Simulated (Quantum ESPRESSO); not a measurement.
**Cost and result for the electronic dielectric constant of KI**

**What was measured.** The electronic dielectric constant of KI (Fm-3m) is reported as 2.65 (a printed reference work). The runs below try to reproduce it.

The structure is cubic, space group Fm-3m (No. 225). Conventional cell: a = 7.066 Å, b = 7.066 Å, c = 7.066 Å, α = 90.00°, β = 90.00°, γ = 90.00°. I (site symmetry m-3m) has 6 K at 3.53 Å as nearest neighbours. K (site symmetry m-3m) has 6 I at 3.53 Å as nearest neighbours.

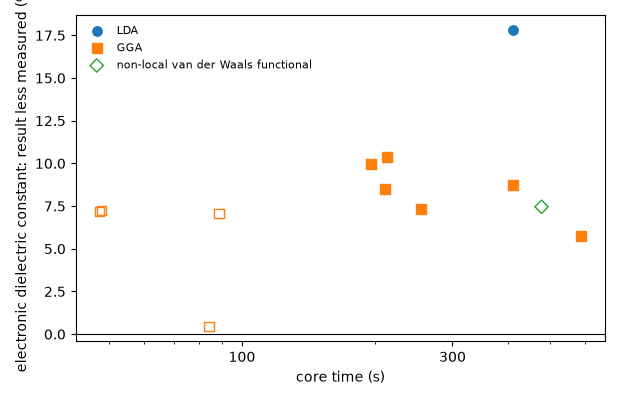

Miss against cost for the timed runs; open symbols mark coarse meshes.

| rung | level | program and potentials | cutoff (eV) | k mesh | task | core time | chip | electronic dielectric constant | miss | notes |
| --- | --- | --- | --- | --- | --- | --- | --- | --- | --- | --- |
| GGA | PBE | Quantum ESPRESSO, PseudoDojo 0.4.1 SR PBE standard | 1007 | 2 × 2 × 2, shifted | phonons | 48 s | Intel Xeon 6975P-C Granite Rapids | 2.84 | +7.2 % | coarse mesh |
| GGA | PBE | Quantum ESPRESSO, unnamed-code NC SR PBE | 952 | 2 × 2 × 2, shifted | phonons | 48 s | Intel Xeon 6975P-C Granite Rapids | 2.84 | +7.2 % | coarse mesh |
| GGA | BLYP | Quantum ESPRESSO, PseudoDojo 0.4.1 SR PBE standard | 1007 | 2 × 2 × 2, shifted | phonons | 84 s | Intel Xeon 6975P-C Granite Rapids | 2.66 | +0.4 % | coarse mesh; potentials made for PBE; cell relaxed first (49.19 Å³/atom) |
| GGA | PBE | Quantum ESPRESSO, GBRV 1.5 PBE | 612 | 2 × 2 × 2, shifted | phonons | 89 s | Intel Xeon 6975P-C Granite Rapids | 2.84 | +7.2 % | coarse mesh |
| GGA | PBEsol | Quantum ESPRESSO, PseudoDojo 0.4.1 SR PBEsol standard | 1007 | 6 × 6 × 6, shifted | dielectric tensor | 3.3 min | Intel Xeon 6975P-C Granite Rapids | 2.91 | +9.8 % | - |
| GGA | PBE | Quantum ESPRESSO, PseudoDojo 0.4.1 SR PBE standard | 1007 | 6 × 6 × 6, shifted | dielectric tensor | 3.5 min | Intel Xeon 6975P-C Granite Rapids | 2.88 | +8.7 % | - |
| GGA | WC | Quantum ESPRESSO, PseudoDojo 0.4.1 SR PBE standard | 1007 | 6 × 6 × 6, shifted | dielectric tensor | 3.6 min | Intel Xeon 6975P-C Granite Rapids | 2.93 | +10.6 % | potentials made for PBE |
| GGA | BLYP | Quantum ESPRESSO, PseudoDojo 0.4.1 SR PBE standard | 1007 | 6 × 6 × 6, shifted | dielectric tensor | 4.3 min | Intel Xeon 6975P-C Granite Rapids | 2.84 | +7.2 % | potentials made for PBE |
| LDA | LDA | Quantum ESPRESSO, PseudoDojo 0.4.1 SR LDA standard | 980 | 4 × 4 × 4, shifted | phonons | 6.8 min | Intel Xeon Platinum 8259CL Skylake/Cascade Lake | 3.12 | +17.7 % | cell relaxed first (39.60 Å³/atom) |
| GGA | PBE | Quantum ESPRESSO, SPMS 1.0 PBE | 912 | 4 × 4 × 4, shifted | phonons | 6.9 min | Arm Neoverse V1 | 2.88 | +8.7 % | - |
| non-local van der Waals functional | vdW-DF-cx | Quantum ESPRESSO, PseudoDojo 0.4.1 SR PBE standard | 1007 | 2 × 2 × 2, shifted | phonons | 8 min | Intel Xeon 6975P-C Granite Rapids | 2.85 | +7.5 % | coarse mesh; potentials made for PBE; cell relaxed first (44.01 Å³/atom) |
| GGA | PBE | Quantum ESPRESSO, JTH 2.0 PBE | 707 | 4 × 4 × 4, shifted | phonons | 9.8 min | Arm Neoverse V1 | 2.80 | +5.7 % | cell relaxed first (46.40 Å³/atom) |

Times are single runs on shared hosts and different chips, so they are rough; meshes, cutoffs and the tasks' sizes weigh on the time. All rows: no spin polarisation. The cell comes from a database and isn't always the measured one. Meshes differ between rows, which moves values too. All levels ran on this one cell, unrelaxed unless noted. Meshes are those of the run's cell of 2 atoms unless a note names another. Misses use the values as printed. Runs on faulty files, with rough fits or with known faults for this quantity aren't shown. No row holds spin-orbit coupling.

By rung: LDA in relaxed cells 3.12; GGA 2.84 to 2.93; GGA in relaxed cells 2.80; GGA on coarse meshes 2.84; GGA in relaxed cells on coarse meshes 2.66; non-local van der Waals functional in relaxed cells on coarse meshes 2.85. Measured: 2.65 (a printed reference work). Closest, coarse meshes and atomic bases left aside, is PBE with Quantum ESPRESSO, JTH 2.0 PBE (+5.7 %). The runs are for a static lattice, while measurements hold temperature and zero-point motion.

Quantum ESPRESSO was version 7.5.
